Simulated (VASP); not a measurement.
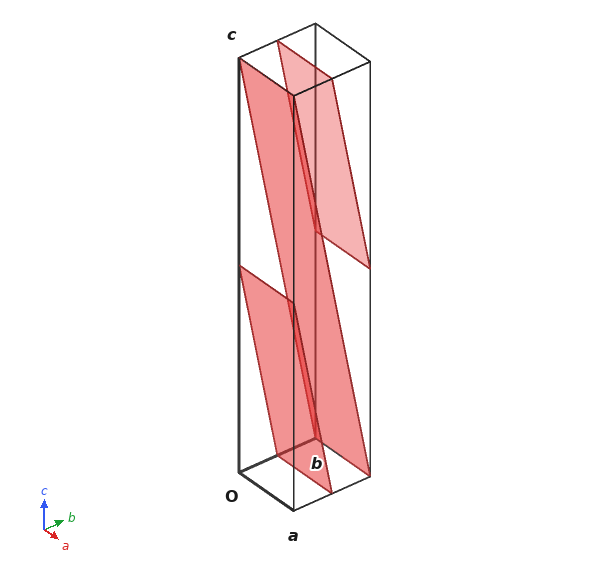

Crystal: ScTe, the end point of a relaxation with VASP Kohn-Sham DFT of a periodic cell, BLYP with D4, VASP PAW PBE potentials, recommended in VASP. Every member of one family of equally spaced planes, hx + ky + lz = a whole number, that cuts the unit cell is shaded (one member passes through the origin O, touching the cell only at an edge or corner). The drawing is computed from the coordinates (standard cell, symmetry found to 0.002 Å).

a = 4.116 Å, b = 4.116 Å, c = 13.674 Å, α = 90.00°, β = 90.00°, γ = 120.00°.

### What are the Miller indices?

(0 2 2), in four indices (0 2 −2 2); the opposite sign names the same planes. The member next to the origin meets the axes a never, b at 1/2, c at 1/2.

### What is the spacing?

d = 1.725 Å.

### The space group is P6_3/mmc (No. 194). How many reflections hkl are equivalent to this one (itself included), and does it occur?

12 reflections are equivalent in the Laue class 6/mmm. The space group allows the reflection.

Cost: the BLYP+D4 cell relaxation behind this (8 atoms in its input) took 9.1 min on one MPI rank of Intel Xeon 6975P-C (Granite Rapids). Launch command: `mpirun -np 1 vasp_std > vasp.out`. The host was shared with other jobs, which can slow a run.
